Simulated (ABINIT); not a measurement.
Geometry relaxation, with input and output: SiC (part 3 of 3)

Continued. System: SiC (P6₃mc, 4 atoms in the cell). Method: Kohn-Sham DFT of a periodic cell, AM05, JTH PAW PBE v2.0, no spin polarisation (ABINIT 10.8.3); cutoff 625.86 eV, 10×10×5 k-mesh, fermi-dirac of 0.05 eV. The structure derives from an entry of the Crystallography Open Database.

Geometry of the input (Å; fractional positions):
```
3.0760  0.0000  0.0000
-1.5380  2.6639  0.0000
0.0000  0.0000  5.0480
Si 0.6667  0.3333  0.5000
Si 0.3333  0.6667  0.0000
C  0.6667  0.3333  0.8850
C  0.3333  0.6667  0.3850
```

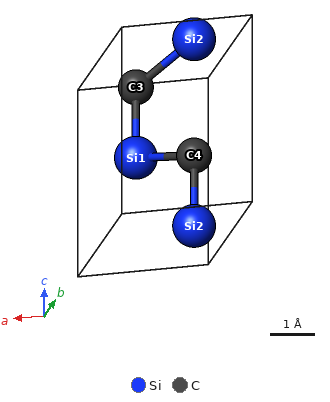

**Figure 1.** The geometry at step 2 of the log (ball-and-stick view of the cell of the calculation, seen at an oblique angle; atoms are numbered from 1 in the order of the input).

Log, continued:
```
--- !ResultsGS
iteration_state: {dtset: 1, itime: 4, icycle: 1, }
comment   : Summary of ground state results
lattice_vectors:
- [  5.8142341,   0.0000000,   0.0000000, ]
- [ -2.9071171,   5.0352744,   0.0000000, ]
- [  0.0000000,   0.0000000,   9.4952166, ]
lattice_lengths: [   5.81423,    5.81423,    9.49522, ]
lattice_angles: [ 90.000,  90.000, 120.000, ] # degrees, (23, 13, 12)
lattice_volume:   2.7798447E+02
convergence: {deltae: -1.052E-10, res2:  3.949E-10, residm:  2.307E-05, diffor: null, }
etotal    :  -1.93908651E+01
entropy   :   0.00000000E+00
fermie    :   3.32980822E-01
cartesian_stress_tensor: # hartree/bohr^3
- [  1.98791945E-05,   0.00000000E+00,   0.00000000E+00, ]
- [  0.00000000E+00,   1.98791943E-05,   0.00000000E+00, ]
- [  0.00000000E+00,   0.00000000E+00,  -5.04647995E-05, ]
pressure_GPa:   1.0500E-01
xred      :
- [  6.6667E-01,   3.3333E-01,   5.0416E-01, Si]
- [  3.3333E-01,   6.6667E-01,   4.1594E-03, Si]
- [  6.6667E-01,   3.3333E-01,   8.8084E-01,  C]
- [  3.3333E-01,   6.6667E-01,   3.8084E-01,  C]
cartesian_forces: # hartree/bohr
- [  3.47334469E-28,   6.81814407E-28,   4.15351915E-04, ]
- [  6.94668938E-29,   5.21387488E-28,   4.15351915E-04, ]
- [  1.62089419E-28,   3.60960569E-28,  -4.15351915E-04, ]
- [ -5.78890782E-28,  -1.56416246E-27,  -4.15351915E-04, ]
force_length_stats: {min:   4.15351915E-04, max:   4.15351915E-04, mean:   4.15351915E-04, }
...

 Integrated electronic density in atomic spheres:
 ------------------------------------------------
 Atom  Sphere_radius  Integrated_density
    1        1.90945          1.66822423
    2        1.90945          1.66822423
    3        1.50737          2.57302251
    4        1.50737          2.57302251

---OUTPUT-----------------------------------------------------------------------

 Cartesian coordinates (xcart) [bohr]
  2.90711705447649E+00  1.67842481399791E+00  4.78710263101164E+00
  1.98206367016381E-17  3.35684962799583E+00  3.94943106421069E-02
  2.90711705447649E+00  1.67842481399791E+00  8.36377241641197E+00
  1.98206367016381E-17  3.35684962799583E+00  3.61616409604243E+00
 Reduced coordinates (xred)
  6.66666666666667E-01  3.33333333333333E-01  5.04159390157846E-01
  3.33333333333333E-01  6.66666666666667E-01  4.15939015784614E-03
  6.66666666666667E-01  3.33333333333333E-01  8.80840609842154E-01
  3.33333333333333E-01  6.66666666666667E-01  3.80840609842154E-01
 Cartesian forces (fcart) [Ha/bohr]; max,rms= 4.15352E-04 2.39804E-04 (free atoms)
  3.47334469084434E-28  6.81814407351843E-28  4.15351914977565E-04
  6.94668938168868E-29  5.21387487974939E-28  4.15351914977565E-04
  1.62089418906069E-28  3.60960568598034E-28 -4.15351914977565E-04
 -5.78890781807390E-28 -1.56416246392482E-27 -4.15351914977565E-04
 Gradient of E wrt nuclear positions in reduced coordinates (gred)
 -2.01948391736579E-27 -2.42338070083895E-27 -3.94385641485781E-03
 -4.03896783473158E-28 -2.42338070083895E-27 -3.94385641485781E-03
 -9.42425828104036E-28 -1.34632261157719E-27  3.94385641485781E-03
  3.36580652894298E-27  6.19308401325509E-27  3.94385641485781E-03
 Scale of Primitive Cell (acell) [bohr]
  5.81423410895298E+00  5.81423410903134E+00  9.49521664073907E+00
 Real space primitive translations (rprimd) [bohr]
  5.81423410895298E+00  0.00000000000000E+00  0.00000000000000E+00
 -2.90711705447649E+00  5.03527444199374E+00  0.00000000000000E+00
  0.00000000000000E+00  0.00000000000000E+00  9.49521664073907E+00
 Unitary Cell Volume (ucvol) [Bohr^3]=  2.77984472991018E+02
 Angles (23,13,12)= [degrees]
  9.00000000000000E+01  9.00000000000000E+01  1.19999999999554E+02
 Lengths [Bohr]
  5.81423410895298E+00  5.81423410903134E+00  9.49521664073907E+00
 Stress tensor in cartesian coordinates (strten) [Ha/bohr^3]
  1.98791944671585E-05  0.00000000000000E+00  0.00000000000000E+00
  0.00000000000000E+00  1.98791943309224E-05  0.00000000000000E+00
  0.00000000000000E+00  0.00000000000000E+00 -5.04647995355390E-05
 Total energy (etotal) [Ha]= -1.93908651146242E+01

 Difference of energy with previous step (new-old):
           Absolute (Ha)=-5.62543E-05
           Relative     =-2.90108E-06

--- Iteration: ( 5/60) Internal Cycle: (1/1)
--------------------------------------------------------------------------------

---SELF-CONSISTENT-FIELD CONVERGENCE--------------------------------------------

--- !BeginCycle
iteration_state: {dtset: 1, itime: 5, icycle: 1, }
solver: {iscf: 17, nstep: 100, nline: 4, wfoptalg: 10, }
tolerances: {tolvrs: 1.00E-09, }
...

     iter   Etot(hartree)      deltaE(h)  residm     nres2
 ETOT  1  -19.390924132918    -1.939E+01 6.445E-04 8.907E-03
 ETOT  2  -19.390902457379     2.168E-05 1.354E-05 9.384E-04
 ETOT  3  -19.390899630709     2.827E-06 2.156E-05 3.348E-05
 ETOT  4  -19.390899602324     2.839E-08 6.803E-06 6.427E-06
 ETOT  5  -19.390899610481    -8.156E-09 1.394E-05 2.758E-07
 ETOT  6  -19.390899611206    -7.259E-10 4.218E-06 3.194E-08
 ETOT  7  -19.390899611446    -2.397E-10 8.744E-06 8.725E-10

 At SCF step    7       nres2   =  8.72E-10 < tolvrs=  1.00E-09 =>converged.

 Cartesian components of stress tensor (hartree/bohr^3)
  sigma(1 1)= -9.87486972E-09  sigma(3 2)=  0.00000000E+00
  sigma(2 2)= -9.87500509E-09  sigma(3 1)=  0.00000000E+00
  sigma(3 3)=  1.39259199E-07  sigma(2 1)=  0.00000000E+00

--- !ResultsGS
iteration_state: {dtset: 1, itime: 5, icycle: 1, }
comment   : Summary of ground state results
lattice_vectors:
- [  5.8065060,   0.0000000,   0.0000000, ]
- [ -2.9032530,   5.0285817,   0.0000000, ]
- [  0.0000000,   0.0000000,   9.5255906, ]
lattice_lengths: [   5.80651,    5.80651,    9.52559, ]
lattice_angles: [ 90.000,  90.000, 120.000, ] # degrees, (23, 13, 12)
lattice_volume:   2.7813286E+02
convergence: {deltae: -2.397E-10, res2:  8.725E-10, residm:  8.744E-06, diffor: null, }
etotal    :  -1.93908996E+01
entropy   :   0.00000000E+00
fermie    :   3.32357264E-01
cartesian_stress_tensor: # hartree/bohr^3
- [ -9.87486972E-09,   0.00000000E+00,   0.00000000E+00, ]
- [  0.00000000E+00,  -9.87500509E-09,   0.00000000E+00, ]
- [  0.00000000E+00,   0.00000000E+00,   1.39259199E-07, ]
pressure_GPa:  -1.1720E-03
xred      :
- [  6.6667E-01,   3.3333E-01,   5.0454E-01, Si]
- [  3.3333E-01,   6.6667E-01,   4.5406E-03, Si]
- [  6.6667E-01,   3.3333E-01,   8.8046E-01,  C]
- [  3.3333E-01,   6.6667E-01,   3.8046E-01,  C]
cartesian_forces: # hartree/bohr
- [  4.63729001E-28,   5.89014940E-28,  -2.37429688E-05, ]
- [  9.27458003E-29,  -1.60640438E-28,  -2.37429688E-05, ]
- [  9.27458003E-29,   5.35468128E-29,   2.37429688E-05, ]
- [ -6.49220602E-28,  -4.81921315E-28,   2.37429688E-05, ]
force_length_stats: {min:   2.37429688E-05, max:   2.37429688E-05, mean:   2.37429688E-05, }
...

 Integrated electronic density in atomic spheres:
 ------------------------------------------------
 Atom  Sphere_radius  Integrated_density
    1        1.90945          1.66730178
    2        1.90945          1.66730178
    3        1.50737          2.57014970
    4        1.50737          2.57014970

---OUTPUT-----------------------------------------------------------------------

 Cartesian coordinates (xcart) [bohr]
  2.90325299314870E+00  1.67619389715011E+00  4.80604754531577E+00
  3.89179983267578E-16  3.35238779430022E+00  4.32522461262910E-02
  2.90325299314870E+00  1.67619389715011E+00  8.38689543343908E+00
  3.89179983267578E-16  3.35238779430022E+00  3.62410013424961E+00
 Reduced coordinates (xred)
  6.66666666666667E-01  3.33333333333333E-01  5.04540636685945E-01
  3.33333333333333E-01  6.66666666666667E-01  4.54063668594487E-03
  6.66666666666667E-01  3.33333333333333E-01  8.80459363314055E-01
  3.33333333333333E-01  6.66666666666667E-01  3.80459363314055E-01
 Cartesian forces (fcart) [Ha/bohr]; max,rms= 2.37430E-05 1.37080E-05 (free atoms)
  4.63729001487069E-28  5.89014940436527E-28 -2.37429688324198E-05
  9.27458002974139E-29 -1.60640438300871E-28 -2.37429688324198E-05
  9.27458002974139E-29  5.35468127669570E-29  2.37429688324199E-05
 -6.49220602081897E-28 -4.81921314902613E-28  2.37429688324199E-05
 Gradient of E wrt nuclear positions in reduced coordinates (gred)
 -2.69264522315439E-27 -1.61558713389263E-27  2.26165800687703E-04
 -5.38529044630877E-28  1.07705808926175E-27  2.26165800687703E-04
 -5.38529044630877E-28  3.43482624330894E-44 -2.26165800687703E-04
  3.76970331241614E-27  5.38529044630877E-28 -2.26165800687703E-04
 Scale of Primitive Cell (acell) [bohr]
  5.80650598629741E+00  5.80650598637566E+00  9.52559059837895E+00
 Real space primitive translations (rprimd) [bohr]
  5.80650598629741E+00  0.00000000000000E+00  0.00000000000000E+00
 -2.90325299314870E+00  5.02858169145033E+00  0.00000000000000E+00
  0.00000000000000E+00  0.00000000000000E+00  9.52559059837895E+00
 Unitary Cell Volume (ucvol) [Bohr^3]=  2.78132858915954E+02
 Angles (23,13,12)= [degrees]
  9.00000000000000E+01  9.00000000000000E+01  1.19999999999554E+02
 Lengths [Bohr]
  5.80650598629741E+00  5.80650598637566E+00  9.52559059837895E+00
 Stress tensor in cartesian coordinates (strten) [Ha/bohr^3]
 -9.87486971923759E-09  0.00000000000000E+00  0.00000000000000E+00
  0.00000000000000E+00 -9.87500509358821E-09  0.00000000000000E+00
  0.00000000000000E+00  0.00000000000000E+00  1.39259198872997E-07
 Total energy (etotal) [Ha]= -1.93908996114461E+01

 Difference of energy with previous step (new-old):
           Absolute (Ha)=-3.44968E-05
           Relative     =-1.77902E-06

 At Broyd/MD step   5, gradients are converged :
  max grad (force/stress) = 2.3743E-05 < tolmxf= 5.0000E-05 ha/bohr (free atoms)

================================================================================

 ----iterations are completed or convergence reached----

 Mean square residual over all n,k,spin=   17.584E-09; max=  87.442E-07
 reduced coordinates (array xred) for    4 atoms
       0.666666666667      0.333333333333      0.504540636686
       0.333333333333      0.666666666667      0.004540636686
       0.666666666667      0.333333333333      0.880459363314
       0.333333333333      0.666666666667      0.380459363314
 rms dE/dt=  2.5110E-04; max dE/dt=  4.3082E-27; dE/dt below (all hartree)
    1      -0.000000000000     -0.000000000000     -0.000145327302
    2       0.000000000000      0.000000000000     -0.000145327302
    3       0.000000000000     -0.000000000000     -0.000597658903
    4       0.000000000000      0.000000000000     -0.000597658903

 cartesian coordinates (angstrom) at end:
    1      1.53633532041795     0.88700361082477     2.54325083377204
    2      0.00000000000000     1.77400722164954     0.02288810295487
    3      1.53633532041795     0.88700361082477     4.43815393059151
    4      0.00000000000000     1.77400722164954     1.91779119977434

 cartesian forces (hartree/bohr) at end:
    1      0.00000000000000     0.00000000000000    -0.00002374296883
    2      0.00000000000000    -0.00000000000000    -0.00002374296883
    3      0.00000000000000     0.00000000000000     0.00002374296883
    4     -0.00000000000000    -0.00000000000000     0.00002374296883
 frms,max,avg= 1.3708009E-05 2.3742969E-05   0.000E+00  0.000E+00  3.900E-05 h/b

 cartesian forces (eV/Angstrom) at end:
    1      0.00000000000000     0.00000000000000    -0.00122091254622
    2      0.00000000000000    -0.00000000000000    -0.00122091254622
    3      0.00000000000000     0.00000000000000     0.00122091254622
    4     -0.00000000000000    -0.00000000000000     0.00122091254622
 frms,max,avg= 7.0489419E-04 1.2209125E-03   0.000E+00  0.000E+00  2.005E-03 e/A
 length scales=  5.806505986297  5.806505986376  9.525590598379 bohr
              =  3.072670640836  3.072670640877  5.040725461634 angstroms
 Fermi (or HOMO) energy (hartree) =   0.33236   Average Vxc (hartree)=  -0.42580
 Eigenvalues (hartree) for nkpt=  42  k points:
 kpt#   1, nband= 12, wtk=  0.00200, kpt=  0.0000  0.0000  0.0000 (reduced coord)
  -0.28342   -0.15024   -0.03259    0.24143    0.24143    0.28681    0.29074    0.29074
   0.46657    0.51891    0.53281    0.53281
      occupation numbers for kpt#   1
   2.00000    2.00000    2.00000    2.00000    2.00000    2.00000    2.00000    2.00000
   0.00000    0.00000    0.00000    0.00000
 prteigrs : prtvol=0 or 1, do not print more k-points.

--- !EnergyTerms
iteration_state     : {dtset: 1, itime: 5, icycle: 1, }
comment             : Components of total free energy in Hartree
kinetic             :  1.01267065479891E+01
hartree             :  2.33143466039821E+00
xc                  : -9.09455796156394E+00
Ewald energy        : -2.09293163899981E+01
psp_core            :  1.04773530622623E+00
local_psp           : -8.00373007662169E+00
PAW spherical_terms :  5.13082814072310E+00
internal            : -1.93908997728472E+01
'-kT*entropy'       : -1.64982930137207E-13
total_energy        : -1.93908997728473E+01
total_energy_eV     : -5.27653263376054E+02
...

--- !EnergyTermsDC
iteration_state     : {dtset: 1, itime: 5, icycle: 1, }
comment             : '"Double-counting" decomposition of free energy'
band_energy         :  1.07906714131046E+00
Ewald energy        : -2.09293163899981E+01
psp_core            :  1.04773530622623E+00
xc_dc               : -3.35338862413284E+00
PAW spherical_terms :  2.76500295514834E+00
internal            : -1.93908996114459E+01
'-kT*entropy'       : -1.64982930137207E-13
total_energy_dc     : -1.93908996114461E+01
total_energy_dc_eV  : -5.27653258984102E+02
...

--- !EnergyTermsWithPAWCore
iteration_state     : {dtset: 1, itime: 5, icycle: 1, }
comment             : 'Components of total free energy, including PAW core contributions'
Total energy        : -6.54019342597819E+02
Total energy DC     : -6.54019342436418E+02
Total energy (eV)   : -1.77967729437718E+04
Total energy DC (eV): -1.77967729393799E+04
...

 rms coord change=  2.6215E-03   atom, delta coord (reduced):
     1        0.000000000000      0.000000000000      0.004540636686
     2        0.000000000000      0.000000000000      0.004540636686
     3        0.000000000000      0.000000000000     -0.004540636686
     4        0.000000000000      0.000000000000     -0.004540636686

 Cartesian components of stress tensor (hartree/bohr^3)
  sigma(1 1)= -9.87486972E-09  sigma(3 2)=  0.00000000E+00
  sigma(2 2)= -9.87500509E-09  sigma(3 1)=  0.00000000E+00
  sigma(3 3)=  1.39259199E-07  sigma(2 1)=  0.00000000E+00

-Cartesian components of stress tensor (GPa)         [Pressure= -1.1720E-03 GPa]
- sigma(1 1)= -2.90528698E-04  sigma(3 2)=  0.00000000E+00
- sigma(2 2)= -2.90532680E-04  sigma(3 1)=  0.00000000E+00
- sigma(3 3)=  4.09714708E-03  sigma(2 1)=  0.00000000E+00

== END DATASET(S) ==============================================================
================================================================================

 -outvars: echo values of variables after computation  --------
            acell      5.8065059863E+00  5.8065059864E+00  9.5255905984E+00 Bohr
           etotal     -1.9390899611E+01
            fcart      4.6372900149E-28  5.8901494044E-28 -2.3742968832E-05
                       9.2745800297E-29 -1.6064043830E-28 -2.3742968832E-05
                       9.2745800297E-29  5.3546812767E-29  2.3742968832E-05
                      -6.4922060208E-28 -4.8192131490E-28  2.3742968832E-05
            rprim      1.0000000000E+00  0.0000000000E+00  0.0000000000E+00
                      -4.9999999999E-01  8.6602540379E-01  0.0000000000E+00
                       0.0000000000E+00  0.0000000000E+00  1.0000000000E+00
           strten     -9.8748697192E-09 -9.8750050936E-09  1.3925919887E-07
                       0.0000000000E+00  0.0000000000E+00  0.0000000000E+00
           xangst      1.5363353204E+00  8.8700361082E-01  2.5432508338E+00
                       2.0594517795E-16  1.7740072216E+00  2.2888102955E-02
                       1.5363353204E+00  8.8700361082E-01  4.4381539306E+00
                       2.0594517795E-16  1.7740072216E+00  1.9177911998E+00
             xred      6.6666666667E-01  3.3333333333E-01  5.0454063669E-01
                       3.3333333333E-01  6.6666666667E-01  4.5406366859E-03
                       6.6666666667E-01  3.3333333333E-01  8.8045936331E-01
                       3.3333333333E-01  6.6666666667E-01  3.8045936331E-01
 Calculation completed.
```

Trajectory as extended XYZ (Å, eV, eV/Å), 5 frames, from step=0 to step=4:
```
4
Lattice="3.0760 0.0000 0.0000 -1.5380 2.6639 0.0000 0.0000 0.0000 5.0480" Properties=species:S:1:pos:R:3:forces:R:3 step=0 energy=-527.61762
Si    1.5380    0.8880    2.5240    0.0000   0.0000   0.7409
Si    0.0000    1.7759    0.0000    0.0000   0.0000   0.7409
C     1.5380    0.8880    4.4675    0.0000   0.0000  -0.7409
C     0.0000    1.7759    1.9435    0.0000   0.0000  -0.7409
4
Lattice="3.0796 0.0000 0.0000 -1.5398 2.6670 0.0000 0.0000 0.0000 5.0283" Properties=species:S:1:pos:R:3:forces:R:3 step=1 energy=-527.63884
Si    1.5398    0.8890    2.5217    0.0000   0.0000   0.4703
Si    0.0000    1.7780    0.0076    0.0000   0.0000   0.4703
C     1.5398    0.8890    4.4424    0.0000   0.0000  -0.4703
C     0.0000    1.7780    1.9283    0.0000   0.0000  -0.4703
4
Lattice="3.0794 0.0000 0.0000 -1.5397 2.6668 0.0000 0.0000 0.0000 5.0143" Properties=species:S:1:pos:R:3:forces:R:3 step=2 energy=-527.65079
Si    1.5397    0.8889    2.5267    0.0000   0.0000   0.0372
Si    0.0000    1.7779    0.0196    0.0000   0.0000   0.0372
C     1.5397    0.8889    4.4181    0.0000   0.0000  -0.0372
C     0.0000    1.7779    1.9109    0.0000   0.0000  -0.0372
4
Lattice="3.0768 0.0000 0.0000 -1.5384 2.6646 0.0000 0.0000 0.0000 5.0247" Properties=species:S:1:pos:R:3:forces:R:3 step=3 energy=-527.65232
Si    1.5384    0.8882    2.5332    0.0000   0.0000   0.0214
Si    0.0000    1.7764    0.0209    0.0000   0.0000   0.0214
C     1.5384    0.8882    4.4259    0.0000   0.0000  -0.0214
C     0.0000    1.7764    1.9136    0.0000   0.0000  -0.0214
4
Lattice="3.0727 0.0000 0.0000 -1.5363 2.6610 0.0000 0.0000 0.0000 5.0407" Properties=species:S:1:pos:R:3:forces:R:3 step=4 energy=-527.65326
Si    1.5363    0.8870    2.5433    0.0000   0.0000  -0.0012
Si    0.0000    1.7740    0.0229    0.0000   0.0000  -0.0012
C     1.5363    0.8870    4.4382    0.0000   0.0000   0.0012
C     0.0000    1.7740    1.9178    0.0000   0.0000   0.0012
```

Summary:

```csv
quantity,value
outcome,converged
space group (tolerance 0.01 Å),P6₃mc (186)
electrons treated,16
free energy,−527.6533 eV
Fermi energy,9.044 eV
gap on the k-point mesh,2.30 eV
pressure,0.00 GPa
final volume,41.22 Å³
largest force (length of the vector) at the end,0.001 eV/Å
final cell,"a = 3.073 Å, b = 3.073 Å, c = 5.041 Å, α = 90.00°, β = 90.00°, γ = 120.00°"
hardware,"1 thread of Arm Neoverse V1, 24 GiB of memory available, shared host"
wall time,2.6 min
peak memory,0.13 GiB
```
